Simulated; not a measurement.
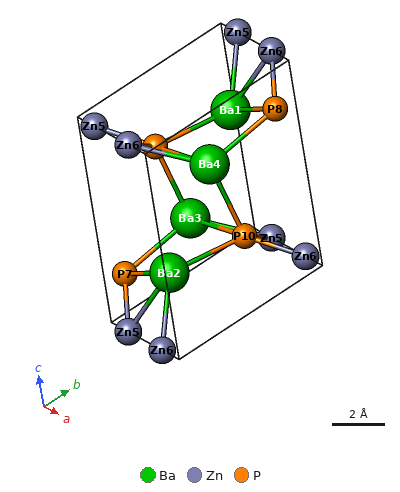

**Figure 1.** The structure as given in the input (ball-and-stick view of the cell of the calculation, seen slightly off an axis; atoms are numbered from 1 in the order of the input).

**Two runs on Ba$_{2}$ZnP$_{2}$**

System: Ba$_{2}$ZnP$_{2}$ (10 atoms in the cell).
Method of run A: DFT, r2SCAN, plane waves, PAW, no spin polarisation.

The structure derives from an entry of the Crystallography Open Database. Text and figures count atoms from 1; the logs count them from 0 in places.

## Input, run A
```yaml
crystal:
  lattice:
    - [0.0, 0.0, 6.446104]
    - [6.820655, 0.0, 0.0]
    - [3.410327, 6.616721, -3.223052]
  atoms:
    - { symbol: Ba, position: [0.3597, 0.83148, 0.7194] }
    - { symbol: Ba, position: [0.6403, 0.16852, 0.2806] }
    - { symbol: Ba, position: [0.1403, 0.55088, 0.2806] }
    - { symbol: Ba, position: [0.8597, 0.44912, 0.7194] }
    - { symbol: Zn, position: [0.25, 0.0, 0.0] }
    - { symbol: Zn, position: [0.75, 0.0, 0.0] }
    - { symbol: P, position: [0.10649, 0.09359, 0.21298] }
    - { symbol: P, position: [0.89351, 0.90641, 0.78702] }
    - { symbol: P, position: [0.39351, 0.30657, 0.78702] }
    - { symbol: P, position: [0.60649, 0.69343, 0.21298] }
  symmetry: { tolerance: 0.0003 }
kpoints:
  mp_grid: { grid: [3, 3, 3], shift: [0, 0, 0] }
magnetization:
  spin_polarized: false
scf:
  occupations: { method: tetrahedron_uncorrected }
  n_extra_bands: 2
hamiltonian:
  pseudopotentials: { kind: paw }
  xc: r2scan
basis:
  ecutwfc: 500
output:
  forces: true
  stress: true
  eigenvalues: true
```

Launched with:
```bash
dft run input.yaml --threads 1 --pin off --max-ram 2560MiB --backend cpu --events-out ev --progress --plain --runs-dir out
```

Hardware: 1 thread of Arm Neoverse V2, 24 GiB of memory available, shared host.

## Output, shortened to warnings, some set-up lines, iterations and results (run A)
```
Basis set: ecut = 500 eV, 7395 PW (Γ), exchange–correlation on 192×200×240 points (64 copies of the dense FFT grid, shifted against one another)
Symmetry: 8 space group operations
k-points: 8 of 27
Initial density: superposition of atomic densities (neutral atoms: chi_scale 0, normalization atom), corrected by the library's trained network
[...]
SCF iter   1: F=—  HF=-33556.639089 eV  |F-HF|=—  |Δ(HF+E_count)|=         —  Δρ=8.84e-3  dr2=1.87e-1  dr2_τ=2.39e-2  ethr=1.77e-3  ⟨swp⟩=11.5  Hψ=2133  notcnv=0
SCF iter   2: F=—  HF=-33556.853631 eV  |F-HF|=—  |Δ(HF+E_count)|=   2.15e-1  Δρ=2.47e-3  dr2=2.66e-2  dr2_τ=1.14e-3  ethr=2.22e-4  ⟨swp⟩=3.4  Hψ=786  notcnv=0
SCF iter   3: F=—  HF=-33556.845450 eV  |F-HF|=—  |Δ(HF+E_count)|=   8.18e-3  Δρ=2.14e-3  dr2=1.31e-2  dr2_τ=3.42e-4  ethr=3.17e-5  ⟨swp⟩=2.8  Hψ=563  notcnv=0
SCF iter   4: F=—  HF=-33556.843723 eV  |F-HF|=—  |Δ(HF+E_count)|=   1.73e-3  Δρ=5.71e-4  dr2=1.07e-3  dr2_τ=3.65e-5  ethr=1.56e-5  ⟨swp⟩=4.0  Hψ=652  notcnv=0
SCF iter   5: F=—  HF=-33556.843834 eV  |F-HF|=—  |Δ(HF+E_count)|=   1.11e-4  Δρ=1.65e-4  dr2=1.11e-4  dr2_τ=3.73e-6  ethr=1.27e-6  ⟨swp⟩=3.4  Hψ=688  notcnv=0
SCF iter   6: F=—  HF=-33556.843845 eV  |F-HF|=—  |Δ(HF+E_count)|=   1.05e-5  Δρ=3.01e-5  dr2=3.01e-6  dr2_τ=1.00e-7  ethr=1.33e-7  ⟨swp⟩=3.1  Hψ=797  notcnv=0
SCF iter   7: F=—  HF=-33556.843731 eV  |F-HF|=—  |Δ(HF+E_count)|=   1.14e-4  Δρ=9.37e-6  dr2=1.97e-7  dr2_τ=5.54e-9  ethr=3.59e-9  ⟨swp⟩=2.6  Hψ=678  notcnv=0
SCF iter   8: F=-33556.843731 eV  HF=-33556.843731 eV  |F-HF|=2.67e-9  |Δ(HF+E_count)|=   1.51e-7  Δρ=1.76e-6  dr2=1.35e-8  dr2_τ=3.26e-10  ethr=1.19e-10  ⟨swp⟩=5.0  Hψ=1498  …
SCF 1 converged in 8 iterations: F = -33556.843731 eV  dr2 = 1.35e-8
SCF converged after 8 iterations
Free energy (F): -33556.843731 eV
Harris-Foulkes:  -33556.843731 eV  (|F-HF|=2.67e-9)
Internal energy: -33556.843731 eV  (E = F + TS)
E sigma→0 (E₀):  -33556.843731 eV
Fermi energy:    7.461464 eV
--- Per-component energies (eV) ---
  E_band       = -169.924683
  E_kinetic    = 1213.746040
  E_local      = -6171.032364  (includes V_loc(G=0)·N_el)
  E_nonlocal   = 1586.790618
  E_hartree    = 2550.508449
  E_xc         = -1112.595783
  E_vxc        = -960.304508  (∫ρ·V_xc dr)
  E_paw        = -27005.279829  (= ΣΔE_a)
  E_vpaw       = -986.168855  (= ΣTr[D̂ρ^β])
  E_aug_tail   = -0.000099  (compensation charges beyond the density's cutoff)
  E_vtau       = 46.023381  (kinetic-family band-sum trace: ∫τ·v_τ [+ j·A + Jᵃ·Aᵃ] dr)
  E_ewald      = -4618.533821
  E_core_change = -0.446943  (= ΣΔE_core)
  E_smearing   = -0.000000  (= −TS)
  E_closure    = 0.000000  (closes the sum)
  Σ components = -33556.843731   (vs F -33556.843731, Δ=0.00e0)
--- Forces (eV/Å), atoms counted from 1 ---
  atom   1  Ba     0.08181353     0.08202519     0.00000000
  atom   2  Ba    -0.08181353    -0.08202519    -0.00000000
  atom   3  Ba     0.08181354    -0.08202519     0.00000000
  atom   4  Ba    -0.08181354     0.08202519    -0.00000000
  atom   5  Zn     0.00000000     0.00000000     0.00000000
  atom   6  Zn    -0.00000000    -0.00000000    -0.00000000
  atom   7  P     -0.16873356    -0.20089839    -0.00000000
  atom   8  P      0.16873356     0.20089839    -0.00000000
  atom   9  P     -0.16873358     0.20089837    -0.00000000
  atom  10  P      0.16873358    -0.20089837     0.00000000
  max |Σ_I F_I| component: 5.55e-17 eV/Å
--- Stress (GPa, compression-positive) ---
       -0.870904       0.000000       0.000000
        0.000000      -0.875471       0.000000
        0.000000       0.000000      -1.002292
  P = ⅓ Tr σ = -0.9162 GPa (-9.162 kbar)
```

For run B the input was changed thus:
```diff
-  occupations: { method: tetrahedron_uncorrected }
-  n_extra_bands: 2
+  occupations: { method: fermi_dirac }
```

Predict how the results change.

The free energy of run B is 0.03 meV per atom lower, which comes mainly from the change of smearing; a solver setting shouldn't move a converged energy. The number of SCF iterations is the same.

## Output, shortened to warnings, some set-up lines, iterations and results (run B)
```
Basis set: ecut = 500 eV, 7395 PW (Γ), exchange–correlation on 192×200×240 points (64 copies of the dense FFT grid, shifted against one another)
Symmetry: 8 space group operations
k-points: 8 of 27
Initial density: superposition of atomic densities (neutral atoms: chi_scale 0, normalization atom), corrected by the library's trained network
[...]
SCF iter   1: F=—  HF=-33556.629987 eV  |F-HF|=—  |Δ(HF+E_count)|=         —  Δρ=8.81e-3  dr2=1.84e-1  dr2_τ=2.44e-2  ethr=1.77e-3  ⟨swp⟩=15.8  Hψ=2836  notcnv=0
SCF iter   2: F=—  HF=-33556.853657 eV  |F-HF|=—  |Δ(HF+E_count)|=   2.24e-1  Δρ=2.45e-3  dr2=2.54e-2  dr2_τ=1.14e-3  ethr=2.19e-4  ⟨swp⟩=3.0  Hψ=902  notcnv=0  defer=1
SCF iter   3: F=—  HF=-33556.845479 eV  |F-HF|=—  |Δ(HF+E_count)|=   8.18e-3  Δρ=2.11e-3  dr2=1.21e-2  dr2_τ=3.15e-4  ethr=3.02e-5  ⟨swp⟩=2.0  Hψ=638  notcnv=0  defer=1
SCF iter   4: F=—  HF=-33556.844181 eV  |F-HF|=—  |Δ(HF+E_count)|=   1.30e-3  Δρ=7.25e-4  dr2=1.68e-3  dr2_τ=3.65e-5  ethr=1.44e-5  ⟨swp⟩=2.8  Hψ=736  notcnv=0  defer=1
SCF iter   5: F=—  HF=-33556.844162 eV  |F-HF|=—  |Δ(HF+E_count)|=   1.90e-5  Δρ=1.98e-4  dr2=1.40e-4  dr2_τ=3.78e-6  ethr=2.00e-6  ⟨swp⟩=2.2  Hψ=684  notcnv=0  defer=1
SCF iter   6: F=—  HF=-33556.844165 eV  |F-HF|=—  |Δ(HF+E_count)|=   3.57e-6  Δρ=3.09e-5  dr2=3.89e-6  dr2_τ=1.20e-7  ethr=1.66e-7  ⟨swp⟩=2.0  Hψ=720  notcnv=0  defer=1
SCF iter   7: F=—  HF=-33556.844050 eV  |F-HF|=—  |Δ(HF+E_count)|=   1.15e-4  Δρ=7.85e-6  dr2=1.68e-7  dr2_τ=3.24e-9  ethr=4.63e-9  ⟨swp⟩=2.1  Hψ=727  notcnv=0  defer=1
SCF iter   8: F=-33556.844050 eV  HF=-33556.844050 eV  |F-HF|=1.77e-9  |Δ(HF+E_count)|=   1.10e-7  Δρ=1.57e-6  dr2=1.47e-8  dr2_τ=2.93e-10  ethr=1.19e-10  ⟨swp⟩=10.4  Hψ=2002 …
SCF 1 converged in 8 iterations: F = -33556.844050 eV  dr2 = 1.47e-8
SCF converged after 8 iterations
Free energy (F): -33556.844050 eV
Harris-Foulkes:  -33556.844050 eV  (|F-HF|=1.77e-9)
Internal energy: -33556.841685 eV  (E = F + TS)
E sigma→0 (E₀):  -33556.842867 eV
Entropy (-TS):   -0.002365 eV (-0.237 meV/atom)
Fermi energy:    8.069253 eV
--- Per-component energies (eV) ---
  E_band       = -169.934211
  E_kinetic    = 1213.743368
  E_local      = -6171.021810  (includes V_loc(G=0)·N_el)
  E_nonlocal   = 1586.789298
  E_hartree    = 2550.499645
  E_xc         = -1112.593069
  E_vxc        = -960.301038  (∫ρ·V_xc dr)
  E_paw        = -27005.278256  (= ΣΔE_a)
  E_vpaw       = -986.163582  (= ΣTr[D̂ρ^β])
  E_aug_tail   = -0.000099  (compensation charges beyond the density's cutoff)
  E_vtau       = 46.023418  (kinetic-family band-sum trace: ∫τ·v_τ [+ j·A + Jᵃ·Aᵃ] dr)
  E_ewald      = -4618.533821
  E_core_change = -0.446943  (= ΣΔE_core)
  E_smearing   = -0.002365  (= −TS)
  E_closure    = 0.000000  (closes the sum)
  Σ components = -33556.844050   (vs F -33556.844050, Δ=0.00e0)
--- Forces (eV/Å), atoms counted from 1 ---
  atom   1  Ba     0.08171010     0.08202219     0.00000000
  atom   2  Ba    -0.08171010    -0.08202219    -0.00000000
  atom   3  Ba     0.08171011    -0.08202219     0.00000000
  atom   4  Ba    -0.08171011     0.08202219    -0.00000000
  atom   5  Zn     0.00000000     0.00000000     0.00000000
  atom   6  Zn    -0.00000000    -0.00000000    -0.00000000
  atom   7  P     -0.16903364    -0.20076574    -0.00000000
  atom   8  P      0.16903364     0.20076574     0.00000000
  atom   9  P     -0.16903365     0.20076573    -0.00000000
  atom  10  P      0.16903365    -0.20076573     0.00000000
  max |Σ_I F_I| component: 2.78e-17 eV/Å
--- Stress (GPa, compression-positive) ---
       -0.871879       0.000000       0.000000
        0.000000      -0.875216       0.000000
        0.000000       0.000000      -1.005062
  P = ⅓ Tr σ = -0.9174 GPa (-9.174 kbar)
```

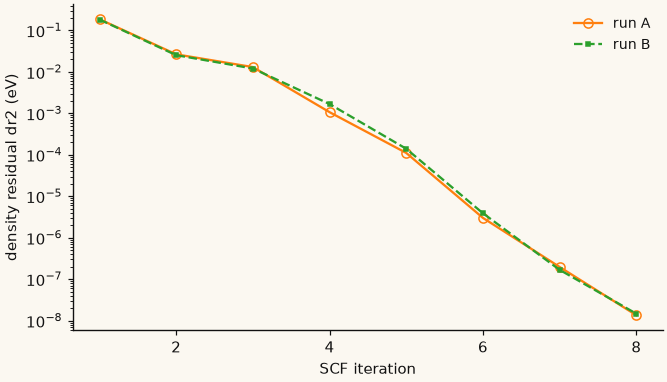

**Figure 2.** Convergence of the two runs: density residual dr2 against the SCF iteration. Run A takes 8 iterations in all, and run B takes 8.

## The two runs side by side

| quantity | run A | run B |
| --- | --- | --- |
| outcome | converged | converged |
| free energy per atom (eV) | −3355.6844 | −3355.6844 |
| gap on the mesh (eV) | 1.12 | – |
| pressure (GPa) | −0.92 | −0.92 |
| largest force (eV/Å) | 0.262 | 0.262 |
| SCF iterations | 8 | 8 |
| irreducible k-points | 8 | 8 |
| plane waves at Γ | 7395 | 7395 |
| wall time (shared host) | 24 s | 28 s |
